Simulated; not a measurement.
**SrTiO$_{3}$: single-point calculation (part 1 of 2)**

System: SrTiO$_{3}$ (slab, 30 atoms in the cell).
Method: DFT PBEsol, scalar-relativistic, plane waves, PAW, no spin polarisation.

The structure derives from an entry of the Crystallography Open Database. It belongs to a series of runs on one base structure; here: (1 1 0) slab cut from the bulk. Figures and captions count atoms from 1; the log counts them from 0 in places.

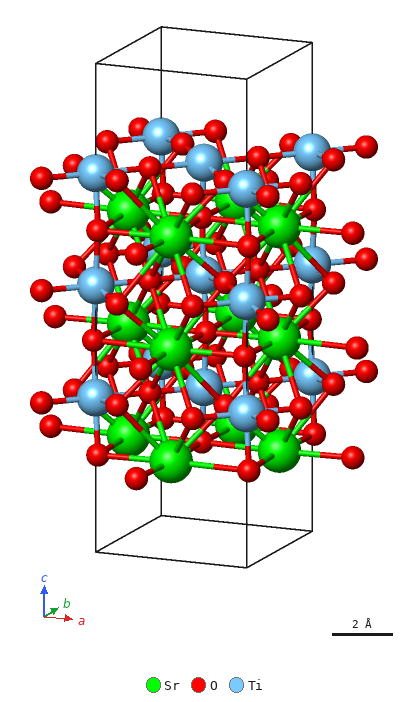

Fig. 1: The structure (ball-and-stick view of the cell of the calculation, with the vacuum cut short, seen slightly off an axis; bonded neighbours outside the cell are drawn too). An atom can appear more than once, as a periodic image.

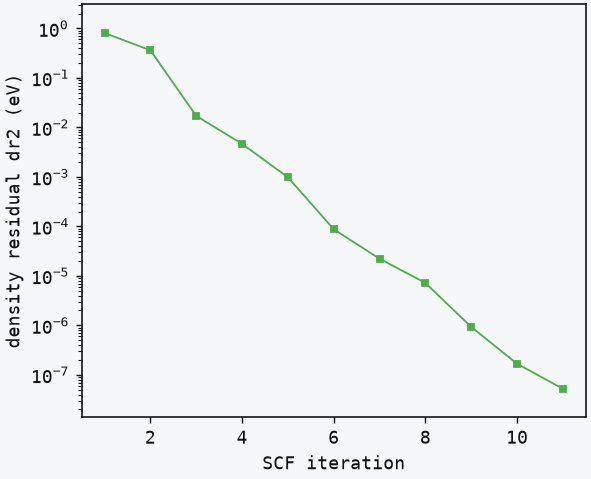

Fig. 2: Convergence of the self-consistent field: density residual dr2 against the SCF iteration. The residual falls at every step.

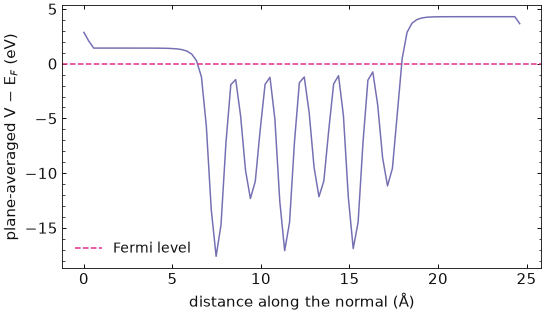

Fig. 3: Plane average of the electrostatic potential energy of an electron across the cell, from the Fermi level. The vacuum level lies 4.30 eV above the Fermi level on the upper side and 1.43 eV on the lower.

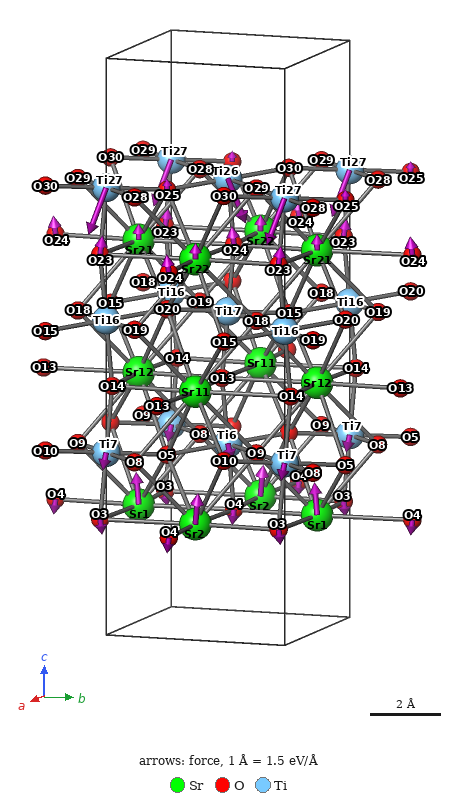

Fig. 4: Forces on the atoms as pink arrows (ball-and-stick view of the cell of the calculation, with the vacuum cut short, seen slightly off an axis; bonded neighbours outside the cell are drawn too; atoms are numbered from 1 in the order of the input); the smallest are left out. The largest act on Ti26, Ti27 (2.20 eV/Å); Sr1, Sr2 (1.44 eV/Å); O23, O24 (0.84 eV/Å); Ti6, Ti7 (0.80 eV/Å), among others. The geometry is not a stationary point of this energy.

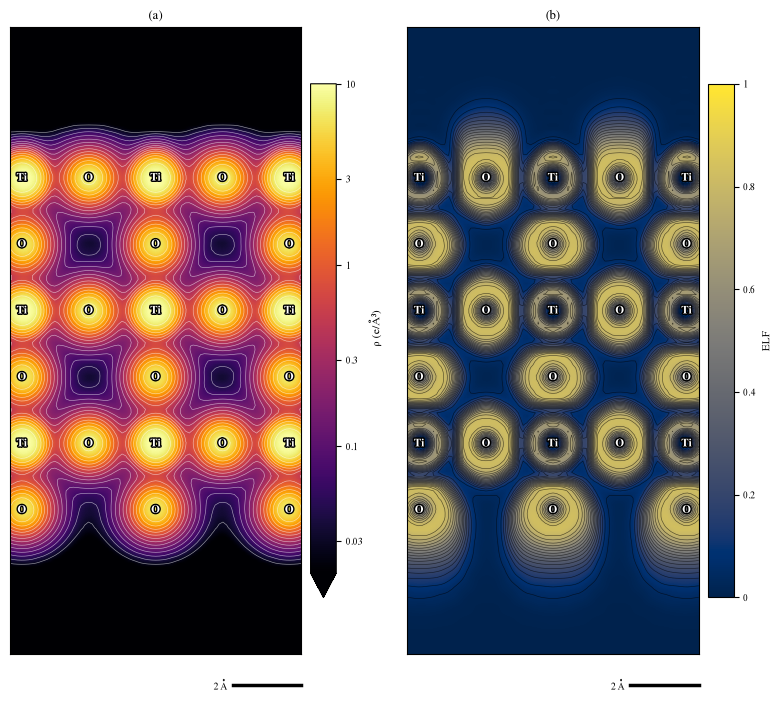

Fig. 5: (a) valence charge density (pseudo); (b) ELF on the (11̄0) plane of the calculation cell, a cut from vacuum to vacuum. The section cuts through O and Ti sites. Ti–O (1.95 Å): ρ at the midpoint is about 0.73 e/Å³; the ELF is about 0.25 at the midpoint. The density dies away to nearly zero in the vacuum. The strong features right at Ti lie inside the PAW spheres (semicore, d or f shells) and say nothing about bonding. The plotted fields are those of the smooth pseudo-waves, so they aren't physical inside the PAW spheres.

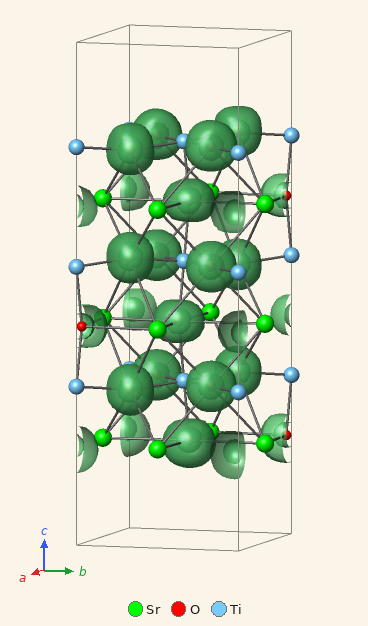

Fig. 6: Isosurface of the ELF at 0.75 (green), seen slightly off an axis. Only the valence region is drawn (cores and ρ < 0.01 e/Å³ removed). Sticks mark near contacts. Along the contacts the grid gives the following. Ti–O (1.95 Å): the ELF is about 0.25 at the midpoint. Sr–O (2.62 Å): the ELF is about 0.10 at the midpoint (ionic bonding with no shared pair).

These pictures come from the run below.

## The input
```yaml
crystal:
  lattice:
    - [5.5043380442, 0.0, 0.0]
    - [0.0344432621, 5.5042302792, 0.0]
    - [0.0, 0.0, 24.8911420919]
  atoms:
    - { symbol: Sr, position: [0.5, 0.0, 0.3013120078] }
    - { symbol: Sr, position: [0.0, 0.5, 0.3013120078] }
    - { symbol: O, position: [0.0246454728, 0.9753545272, 0.3013120078] }
    - { symbol: O, position: [0.4753545272, 0.5246454728, 0.3013120078] }
    - { symbol: O, position: [0.75, 0.25, 0.3715672113] }
    - { symbol: Ti, position: [0.5, 0.5, 0.3792505391] }
    - { symbol: Ti, position: [0.0, 0.0, 0.3792505391] }
    - { symbol: O, position: [0.25, 0.25, 0.3792505391] }
    - { symbol: O, position: [0.75, 0.75, 0.3792505391] }
    - { symbol: O, position: [0.25, 0.75, 0.3869338669] }
    - { symbol: Sr, position: [0.0, 0.5, 0.4571890704] }
    - { symbol: Sr, position: [0.5, 0.0, 0.4571890704] }
    - { symbol: O, position: [0.5246454728, 0.4753545272, 0.4571890704] }
    - { symbol: O, position: [0.9753545272, 0.0246454728, 0.4571890704] }
    - { symbol: O, position: [0.25, 0.75, 0.5274442739] }
    - { symbol: Ti, position: [0.0, 0.0, 0.5351276017] }
    - { symbol: Ti, position: [0.5, 0.5, 0.5351276017] }
    - { symbol: O, position: [0.75, 0.75, 0.5351276017] }
    - { symbol: O, position: [0.25, 0.25, 0.5351276017] }
    - { symbol: O, position: [0.75, 0.25, 0.5428109296] }
    - { symbol: Sr, position: [0.5, 0.0, 0.6130661331] }
    - { symbol: Sr, position: [0.0, 0.5, 0.6130661331] }
    - { symbol: O, position: [0.0246454728, 0.9753545272, 0.6130661331] }
    - { symbol: O, position: [0.4753545272, 0.5246454728, 0.6130661331] }
    - { symbol: O, position: [0.75, 0.25, 0.6833213365] }
    - { symbol: Ti, position: [0.5, 0.5, 0.6910046644] }
    - { symbol: Ti, position: [0.0, 0.0, 0.6910046644] }
    - { symbol: O, position: [0.25, 0.25, 0.6910046644] }
    - { symbol: O, position: [0.75, 0.75, 0.6910046644] }
    - { symbol: O, position: [0.25, 0.75, 0.6986879922] }
basis:
  ecutwfc: 420
kpoints:
  mp_grid: { grid: [5, 5, 1] }
hamiltonian:
  xc: pbesol
scf:
  occupations: { method: gaussian, width: 0.05 }
output:
  forces: true
  stress: true
  eigenvalues: true
  write_density: true
  write_potential: true
  elf: true
  volumetric_format: npy
efield:
  axis: 3
  dipole_correction: true
  ramp_width: 0.04
```

Launched with:
```bash
dft run input.yaml --threads 4 --pin off --max-ram 10240MiB --backend cpu --events-out ev --progress --plain --runs-dir out
```

## Output
```
Engine: dft, aarch64-unknown-linux-gnu
Pseudopotentials: kind: paw
Pseudopotential: Sr, paw, valence charge 10, recommended cutoff 420 eV (normal), Sr.paw
Pseudopotential: O, paw, valence charge 6, recommended cutoff 420 eV (normal), O.paw
Pseudopotential: Ti, paw, valence charge 12, recommended cutoff 420 eV (normal), Ti.paw
Functional definition: PBEsol
  exchange = pbesol_x
  correlation = pbesol_c
Crystal: 30 atoms, lattice volume = 754.131 Å³
Basis set: ecut = 420 eV, 14711 PW (Γ), exchange–correlation on 80×80×360 points (8 copies of the dense FFT grid, shifted against one another)
Bands: 150, of which v1, the nominal top of the filled ones, is band 120 counted from 1 (119 counted from 0)
Symmetry: 4 space group operations
Space group: Cmm2 (ITA 35), of the structure as read, at distance tolerance 9.1e-5 Å
k-points: 9 of 25
Non-local potential: Sr, projectors of the file, l = 0: 3, l = 1: 2, l = 2: 2
Non-local potential: O, projectors of the file, l = 0: 2, l = 1: 2, l = 2: 1
Non-local potential: Ti, projectors of the file, l = 0: 3, l = 1: 2, l = 2: 3, l = 3: 1
PAW form: soft (Blöchl's): semilocal exchange-correlation on the pseudo side does not see the compensation charge
PAW frozen core: Sr, regenerated for the run's functional, and the local potential with it (the file was generated under x = pbe(κ = 0.804, μ = 0.2195149727645171), c = pbe(β = 0.06672455060314922))
PAW frozen core: O, regenerated for the run's functional, and the local potential with it (the file was generated under x = pbe(κ = 0.804, μ = 0.2195149727645171), c = pbe(β = 0.06672455060314922))
PAW frozen core: Ti, regenerated for the run's functional, and the local potential with it (the file was generated under x = pbe(κ = 0.804, μ = 0.2195149727645171), c = pbe(β = 0.06672455060314922))
PAW one-centre angular grid: Sr, 110 points (default); XC on 64 Gauss nodes
PAW one-centre angular grid: O, 110 points (default); XC on 64 Gauss nodes
PAW one-centre angular grid: Ti, 590 points (default); XC on 64 Gauss nodes
Initial density: superposition of atomic densities (neutral atoms: chi_scale 0, normalization atom), corrected by the library's trained network
Initial wavefunctions: pseudopotential atomic-orbital guess
Functional: x = pbesol(κ = 0.804, μ = 0.12345679012345678), c = pbesol(β = 0.046)
```

The PBEsol single point behind this (30 atoms in its input) took 69 s on 4 threads of Arm Neoverse V2, with a peak memory of 2.6 GiB. The host was shared with other jobs. The program was a development build.
